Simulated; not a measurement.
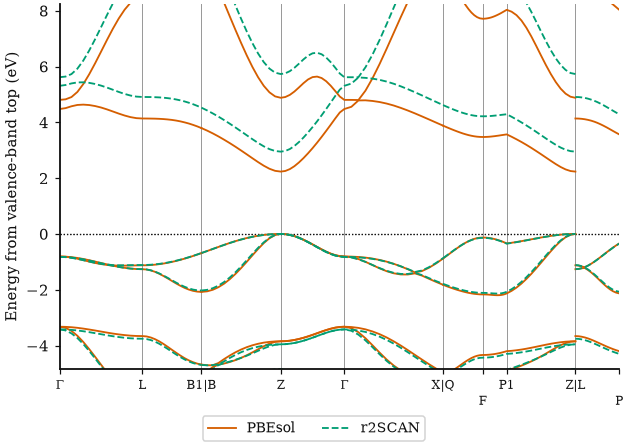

Band structures of MgO2, space group R-3m, 3 atoms in the primitive cell (a = 3.210 Å, c = 10.482 Å (hexagonal axes)), by two methods on the same cell. Each is counted from its own valence-band top.

Question: What changes from one method to the other?

Answer: PBEsol gives a gap of 2.23 eV along the path and r2SCAN gives a gap of 2.95 eV along the path. Over the top 3 filled bands the two differ by 0.04 eV on average.

Settings. PBEsol: built-in PAW, no spin polarisation, no spin-orbit coupling, 10×10×10 k mesh, 420 eV cutoff, Fermi-Dirac smearing of 0.05 eV. r2SCAN: built-in PAW, no spin polarisation, no spin-orbit coupling, 10×10×10 k mesh, 500 eV cutoff, Fermi-Dirac smearing of 0.05 eV.

In reduced coordinates of the cell that was run, L is (0.5, 0, 0), B1 is (0.5, 0.214, −0.214), B is (0.786, 0.5, 0.214), Z is (0.5, 0.5, 0.5), X is (0.357, 0, −0.357), Q is (0.643, 0.357, 0), F is (0.5, 0.5, 0), P1 is (0.643, 0.643, 0.214) and P is (0.786, 0.357, 0.357). The cell is at −5 GPa in PBEsol and −5 GPa in r2SCAN. The PAW data sets were made with another functional. LDA, GGA and most meta-GGA functionals understate gaps. The cell comes from a database of computed structures, and whether it is the stable form of this composition wasn't checked.

Wall times with 3 atoms in the input: PBEsol band structure, 3.8 s; r2SCAN band structure, 6.9 s. They ran on one thread of Intel Xeon at 2.3 GHz. Launch command: `dft run input.yaml --threads 1 --pin off --max-ram 3584MiB --backend cpu --events-out ev --progress --plain --runs-dir out`. Each time covers all that its run computed. The hosts were shared, and the program was a development build.
